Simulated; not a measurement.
# BaO (Fm-3m): relaxation of cell and ions

What cell does BaO (Fm-3m) relax to? Aim: a relaxation of cell and ions, for BaO (Fm-3m), run from a script.

Computed with an electronic-structure code through its Python package. Level of theory: DFT PBE, plane waves, PAW.

**Measured values to compare with.**

From a printed reference work, textbook, for a bulk crystal of BaO: lattice constant a 5.539 Å.

How close the calculation comes is told below.

## (1) The system

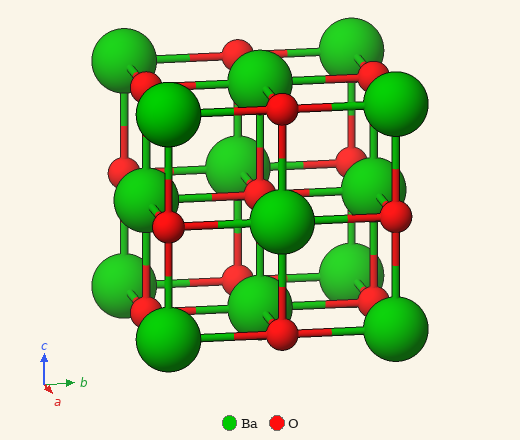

The structure that the script starts from, seen slightly off an axis (barium green, oxygen red). The cell is the conventional one. Atoms on cell faces are repeated.

No structure file is read: the coordinates are typed or built in the script.

## (2) Script

The input, vcrelax_bao.py:

```python
'''Cell relaxation of BaO.'''

import dft as az
import matplotlib.pyplot as plt
import numpy as np

def edges_and_angles(cell):
    cell = np.asarray(cell)
    a, b, c = np.linalg.norm(cell, axis=1)
    cosines = cell[1] @ cell[2] / (b * c), cell[0] @ cell[2] / (a * c), cell[0] @ cell[1] / (a * b)
    return (a, b, c, *np.degrees(np.arccos(cosines)))

lattice = az.Lattice.of(
    (0.0, 2.75, 2.75),
    (2.75, 0.0, 2.75),
    (2.75, 2.75, 0.0),
)
sites = [
    ('Ba', (0.0, 0.0, 0.0)),
    ('O', (0.5, 0.5, 0.5)),
]
bao = az.Crystal(lattice=lattice)
for symbol, position in sites:
    bao = bao.atom(symbol, position)

# every cell quantity that the symmetry leaves free
calc = (
    bao.calculation()
    .functional(az.Functional.PBE)
    .mixing('msr1')
    .accuracy('low')  # preset for grids and thresholds
    .basis(24 * az.Ha, xc_grid=2)
    .occupations('fixed')
    .kpoints(mesh=(9, 9, 9))  # sampling of the Brillouin zone
    .relax(force_tolerance=0.1, cell=True, stress_tolerance=0.1)
    .band_table()
)
steps = []


def collect(event):
    if event['event'] == 'relax_step':
        steps.append(event['data'])


outcome = calc.session().plan().execute(on_event=collect)
summary = outcome.report
print('step   energy (eV)     max comp. (eV/A)   P (GPa)  SCF')
for s in steps:
    print(f'{s["step"]:4d} {s["lagrangian_ev"]:15.5f} {s["allowed_force_max_ev_ang"]:12.4f} {s["pressure_gpa"]:10.3f} {s["n_scf"]:5d}')

first, last = steps[0], steps[-1]
symbols = [site.symbol for site in outcome.lattice.sites]
print(f'energy gained {first["lagrangian_ev"] - last["lagrangian_ev"]:.4f} eV in {len(steps) - 1} steps')
for label, vectors in (('before', first['cell_ang']), ('after', outcome.lattice.cell_ang)):
    print(label, 'a b c (A) {:.4f} {:.4f} {:.4f}  angles {:.2f} {:.2f} {:.2f}'.format(*edges_and_angles(vectors)), f' V = {abs(np.linalg.det(vectors)):.3f} A^3')
print('final stress xx yy zz (GPa, compression positive):', np.round(np.diag(summary['stress_gpa']), 3) + 0.0)

change = np.array(last['positions_ang']) @ np.linalg.inv(last['cell_ang']) - np.array(first['positions_ang']) @ np.linalg.inv(first['cell_ang'])
moved = np.linalg.norm(change @ np.array(last['cell_ang']), axis=1)
print('displacement within the cell, strain taken out (A):', ' '.join(f'{s}:{d:.3f}' for s, d in zip(symbols, moved)))

print('relaxed fractional positions')
for site in outcome.lattice.sites:
    print(f'  {site.symbol:2s}', ' '.join(f'{v % 1:8.5f}' for v in np.round(site.position_frac, 5)))

fig, (top, bottom) = plt.subplots(2, 1, sharex=True, figsize=(4.5, 4))
top.plot([s['lagrangian_ev'] - last['lagrangian_ev'] for s in steps], 'o-')
top.set_ylabel('E - E(final) (eV)')
bottom.semilogy([max(s['allowed_force_max_ev_ang'], 1e-6) for s in steps], 's-')
bottom.set(xlabel='step', ylabel='largest force (eV/A)')
fig.tight_layout()
fig.savefig('relax.png', dpi=100)

print('atom   start x y z (A)              end x y z (A)')
for symbol, a, b in zip(symbols, first['positions_ang'], last['positions_ang']):
    print(f'{symbol:3s}', ' '.join(f'{v:8.4f}' for v in a), '  ', ' '.join(f'{v:8.4f}' for v in b))

energy = summary['free_energy_ev']
print('F of the BaO cell: {:.6f} eV = {:.6f} Ry = {:.6f} Ha'.format(energy, energy / 13.605693, energy / 27.211386))
print('Fermi level {:.4f} eV, {} k-points, {} symmetry operations'.format(summary['fermi_energy_ev'], summary['n_kpoints'], summary['n_symmetry_ops']))

table = np.array(summary['eigenvalues_ev']) - summary['fermi_energy_ev']
filling = np.array(summary['occupations'])
weights = np.tile(summary['kweights'], len(table) // len(summary['kweights']))
print('band   lowest  highest (eV from E_F)  electrons')
for band in range(table.shape[1]):
    if table[:, band].max() > -8:
        print(f'{band + 1:4d} {table[:, band].min():8.3f} {table[:, band].max():8.3f} {weights @ filling[:, band]:18.4f}')
print('electrons counted from the table:', round(float(weights @ filling.sum(axis=1)), 5))
```

## (3) Running it

Command:

```
python vcrelax_bao.py
```

Output:

```text
step   energy (eV)     max comp. (eV/A)   P (GPa)  SCF
   1     -6519.53697       0.0000      3.029     8
   2     -6519.50645       0.0000     -4.235     6
   3     -6519.55213       0.0000     -0.363     7
   4     -6519.55239       0.0000     -0.025     4
   5     -6519.55243       0.0000     -0.024     5
energy gained 0.0155 eV in 4 steps
before a b c (A) 3.8891 3.8891 3.8891  angles 60.00 60.00 60.00  V = 41.594 A^3
after a b c (A) 3.9417 3.9417 3.9417  angles 60.00 60.00 60.00  V = 43.306 A^3
final stress xx yy zz (GPa, compression positive): [-0.024 -0.024 -0.024]
displacement within the cell, strain taken out (A): Ba:0.000 O:0.000
relaxed fractional positions
  Ba  0.00000  0.00000  0.00000
  O   0.50000  0.50000  0.50000
atom   start x y z (A)              end x y z (A)
Ba    0.0000   0.0000   0.0000     -0.0000  -0.0000   0.0000
O     2.7500   2.7500   2.7500      2.7872   2.7872   2.7872
F of the BaO cell: -6519.552434 eV = -479.178270 Ry = -239.589135 Ha
Fermi level 8.2982 eV, 35 k-points, 48 symmetry operations
band   lowest  highest (eV from E_F)  electrons
   6   -1.837   -0.175             2.0000
   7   -1.332   -0.175             2.0000
   8   -1.332    0.000             2.0000
   9    2.180    4.957             0.0000
  10    4.203    7.060             0.0000
  11    4.784    8.345             0.0000
  12    4.784    9.026             0.0000
electrons counted from the table: 16.0
```

It took 17 s on 1 thread of Arm Neoverse V1, shared host; peak memory 0.47 GiB.

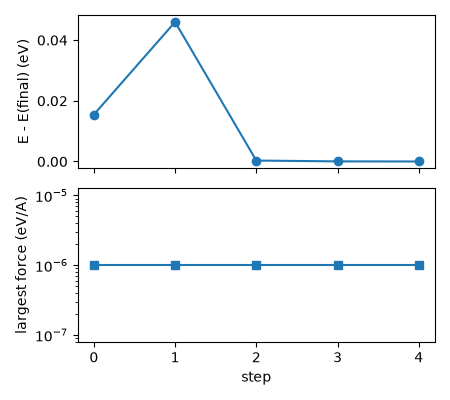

relax.png, as the script drew it.

## (4) What the engine kept of the run

From the engine's report, whether the script printed it or not:

```tsv
item	value
SCF cycles in all	30
k-points solved	35
plane waves	1639
bands	12
valence electrons	16
free energy (eV)	-6519.55243
Fermi level (eV)	8.298
lowest empty less highest filled level on the mesh, by band count (eV)	2.180
pressure (GPa; positive when compressed)	-0.02
```

## (5) The relaxation, step by step

Step by step:

| step | E - E(step 1) (eV/cell) | largest force component (eV/Å) | pressure (GPa) | volume (Å³) |
| --- | --- | --- | --- | --- |
| 1 | 0.0000 | 0.0000 | 3.03 | 41.59 |
| 2 | 0.0305 | 0.0000 | -4.24 | 46.54 |
| 3 | -0.0152 | 0.0000 | -0.36 | 43.52 |
| 4 | -0.0154 | 0.0000 | -0.03 | 43.31 |
| 5 | -0.0155 | 0.0000 | -0.02 | 43.31 |

Step 1 is the start. Step 5 repeats the geometry before it on a plane-wave basis chosen anew for that cell, so its energy need not be comparable with the rows above. Step 2 was tried and not accepted.

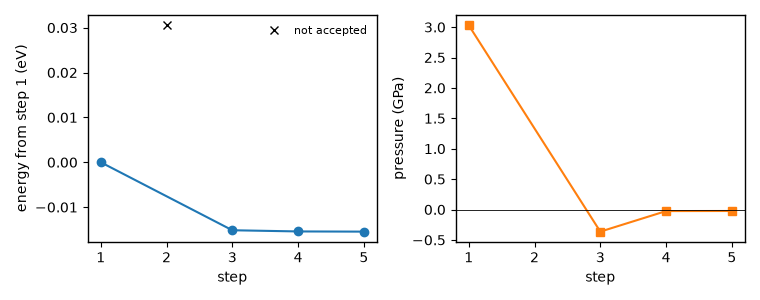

Energy and pressure along the relaxation.

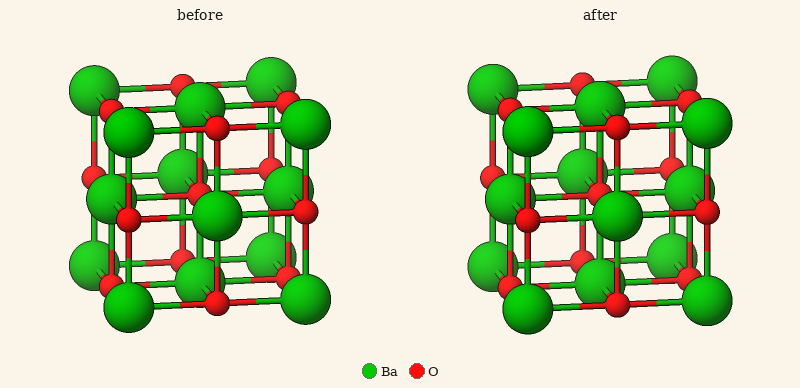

The structure before (left) and after (right) the relaxation, drawn at the same scale. The change is too small to see at this scale.

Lengths and angles in the start's conventional setting:

|  | before | after | change |
| --- | --- | --- | --- |
| a (Å) | 5.500 | 5.574 | +1.4 % |
| b (Å) | 5.500 | 5.574 | +1.4 % |
| c (Å) | 5.500 | 5.574 | +1.4 % |
| volume (Å³/atom) | 20.80 | 21.65 | +4.1 % |
| shortest distance (Å) | 2.750 | 2.787 | +1.4 % |
| space group (0.01 Å) | Fm-3m | Fm-3m | same |

The run keeps the 48 symmetry operations of the start, so it could not have lowered the symmetry.

## (6) The same input on the command line

Run from a file, the same calculation prints its log.

The input, input.yaml:

```yaml
crystal:
  lattice:
    - [0.0, 2.75, 2.75]
    - [2.75, 0.0, 2.75]
    - [2.75, 2.75, 0.0]
  atoms:
    - { symbol: Ba, position: [0.0, 0.0, 0.0] }
    - { symbol: O, position: [0.5, 0.5, 0.5] }
accuracy: low
basis:
  ecutwfc: 653.0732699037
  xc_grid: 2
kpoints:
  mp_grid: { grid: [9, 9, 9] }
hamiltonian:
  xc: pbe
scf:
  mixing: { algorithm: msr1 }
  occupations: { method: fixed }
relax:
  f_tol: 0.1
  cell: { stress_tol: 0.1 }
output:
  eigenvalues: true
```

Command:

```
dft run input.yaml --threads 1 --pin off --max-ram 3072MiB --backend cpu --events-out ev --progress --plain --runs-dir out
```

Output (excerpt; [...] marks lines left out):

```text
Warning: RAYON_NUM_THREADS=1 ignored (pool sized by the plan → 1); use --threads N
[...]
Pseudopotentials: kind: paw
Pseudopotential: Ba, paw, valence charge 10, recommended cutoff 420 eV (normal), Ba.paw
Pseudopotential: O, paw, valence charge 6, recommended cutoff 420 eV (normal), O.paw
Functional definition: PBE
[...]
Crystal: 2 atoms, lattice volume = 41.594 Å³
Basis set: ecut = 653.0732699037 eV, 1591 PW (Γ), exchange–correlation on 72×72×72 points (8 copies of the dense FFT grid, shifted against one another)
Bands: 12, of which v1, the nominal top of the filled ones, is band 8 counted from 1 (7 counted from 0)
Symmetry: 48 space group operations
Space group: Fm-3m (ITA 225), of the structure as read, at distance tolerance 3.5e-5 Å
k-points: 35 of 729
[...]
--- Stress (GPa, compression-positive) ---
       -0.023882       0.000000       0.000000
        0.000000      -0.023882      -0.000000
       -0.000000      -0.000000      -0.023882
  P = ⅓ Tr σ = -0.0239 GPa (-0.239 kbar)
--- Band table (eV; the first three rows and the last of 35) ---
  k-point 0: bands = ["-17.4879", "-6.6308", "-2.0425", "-2.0425", "-2.0425", "7.9317", "7.9317", "7.9317", "11.8438", "13.0826", "13.0826", "13.0826"]
[...]
--- Relaxed structure (4 steps of the walk, 3 accepted, 1 SCFs on fresh bases) ---
  F+E_penalty+E_count = -6519.55243419 eV   max|allowed force component| = 1.053e-29 eV/Å   (the final SCF, on the basis selected at the relaxed cell)
  cell:  # Å, volume = 43.3060 Å³
    - [-1.98719509282928e-33, 2.787228703199913, 2.787228703199913]
    - [2.7872287031999123, 1.4521810293752432e-33, 2.787228703199913]
    - [2.7872287031999123, 2.787228703199913, 1.7833802115134557e-34]
  atoms:
    - { symbol: Ba, position: [6.004616999119126e-47, -7.787756025100634e-47, -8.268788878621227e-47] }
    - { symbol: O, position: [0.5, 0.5, 0.5] }
```

Wall time 15 s (1 thread of Arm Neoverse V1, shared host); peak memory 0.35 GiB.

Script and command line differ by 0.000 meV in the energy.

## (7) Results

| quantity | value |
| --- | --- |
| free energy | -6519.5524 eV (-3259.7762 eV/atom) |
| moves of the relaxation | 2 |
| energy gained (ahead of the last change of basis) | 7.7 meV/atom |
| last largest force component | 0.0000 eV/Å |
| relaxed conventional cell | a = 5.574 Å, b = 5.574 Å, c = 5.574 Å, α = 90.00°, β = 90.00°, γ = 90.00° |
| space group at the end | Fm-3m |

What this shows: Against the measured lattice constant a of BaO, 5.539 Å (a printed reference work, textbook), the calculated 5.574 Å is off by +0.6 %. That is the cell relaxed with PBE, without thermal expansion or zero-point motion. The volume grew by 4.1 % over 2 moves, and the space group stayed Fm-3m. Caveats:
- Forces vanish by symmetry, so the ions can't move, and the end may be a saddle.
- The computed bands are complete only to about 4.8 eV above the Fermi level.
- With fixed filling the reported Fermi level is the top filled level among the k-points of the SCF.
- An absolute Fermi energy rests on an arbitrary zero of the periodic potential and has no direct meaning.
- Energies along a relaxation are free energies. Rows at an unchanged volume are solved on a plane-wave basis chosen afresh for that cell, so the energy jumps there and such rows are no steps of the walk.
- Edges and angles that the script prints are those of the cell as typed, here a primitive one.
